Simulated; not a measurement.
B₃HN₃ (slab)

The calculation's input:

```
crystal:
  lattice:
    - [2.506438148, 0.0, 0.0]
    - [-1.253219074, 2.1706391092, 0.0]
    - [0.0, 0.0, 25.616846055]
  atoms:
    - { symbol: B, position: [0.3333333333, 0.6666666667, 0.3318129008] }
    - { symbol: "N", position: [0.6666666667, 0.3333333333, 0.3318129008] }
    - { symbol: B, position: [0.6666666667, 0.3333333333, 0.4609631881] }
    - { symbol: "N", position: [0.3333333333, 0.6666666667, 0.4609631881] }
    - { symbol: B, position: [0.3333333333, 0.6666666667, 0.5901134754] }
    - { symbol: "N", position: [0.6666666667, 0.3333333333, 0.5901134754] }
    - { symbol: H, position: [0.1666666667, -0.1666666667, 0.6252466061], spin: 1.0 }
basis:
  ecutwfc: 420
kpoints:
  mp_grid: { grid: [12, 12, 1] }
hamiltonian:
  xc: pbe
  dispersion: d3bj
scf:
  occupations: { method: gaussian, width: 0.05 }
output:
  forces: true
  eigenvalues: true
  populations: true
  write_density: true
  write_potential: true
  elf: true
  volumetric_format: npy
magnetization:
  spin_polarized: true
relax:
  adjacent_minimum: "off"
  f_tol: 0.03
  max_steps: 70
  constraints: [{ sites: [0, 1] }]
efield:
  axis: 3
  dipole_correction: true
  ramp_width: 0.04
```

Launched as:

```sh
dft run input.yaml --threads 1 --pin off --max-ram 2560MiB --backend cpu --events-out ev --progress --plain --runs-dir out
```

The fields are those of the relaxed geometry.

The program warned that a starting moment wasn't kept; spin-polarised.

Method: DFT PBE+D3(BJ), scalar-relativistic, plane waves, PAW.

The density is the valence pseudo-density of a PAW calculation; it isn't the true density close to the nuclei.

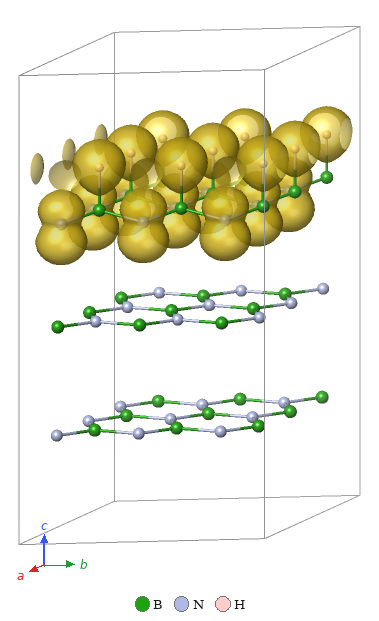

Figure 1. Isosurface of the spin density (up minus down) at +0.04 e/Å³ (yellow), seen slightly off an axis. Sticks mark near contacts.

**Describe the spin distribution.**

The spin density sits on N: +0.3 μB in one cell of 7 atoms, with smaller moments on H (up to +0.18 μB): with much of the spin spread outside that site. The cell of the calculation (7 atoms) carries 1.0 μB of net spin moment.

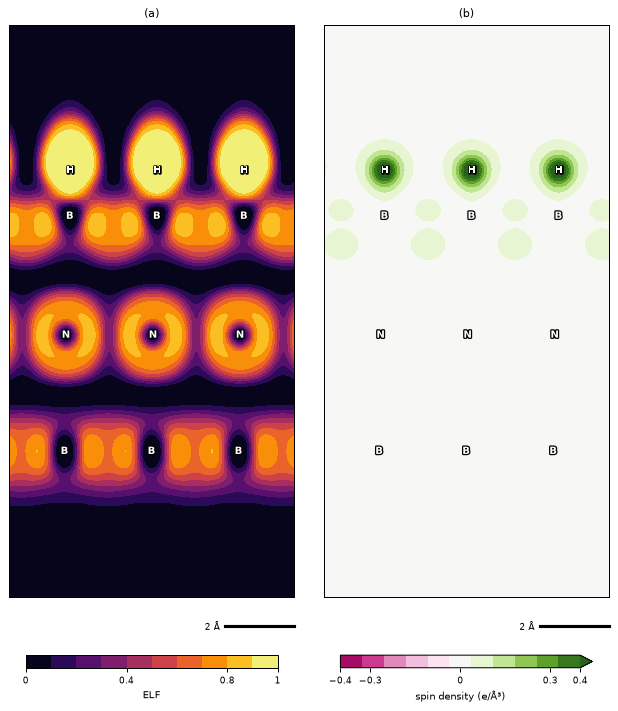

Figure 2. (a) electron localisation function; (b) magnetisation density (up minus down) on the (100) plane of the calculation cell, a cut from vacuum to vacuum.

**What do the fields say about this system?**

The section cuts through B, N and H sites. Atoms just off the plane (N, 0.6 Å away and B, 0.7 Å away) can leave unmarked features too. B–H (1.32 Å): the ELF climbs to about 1 towards the hydrogen, as it does in any bond to H.

**Metal or insulator at this level of theory?**

It has no gap at the Fermi level at this level of theory.

Run time: the PBE+D3(BJ) relaxation behind this (7 atoms in its input) took 4.3 min on one thread of AMD EPYC 9R45 (Zen 5), with a peak memory of 0.55 GiB. The host was shared, so the time is rough. The program was a development build.
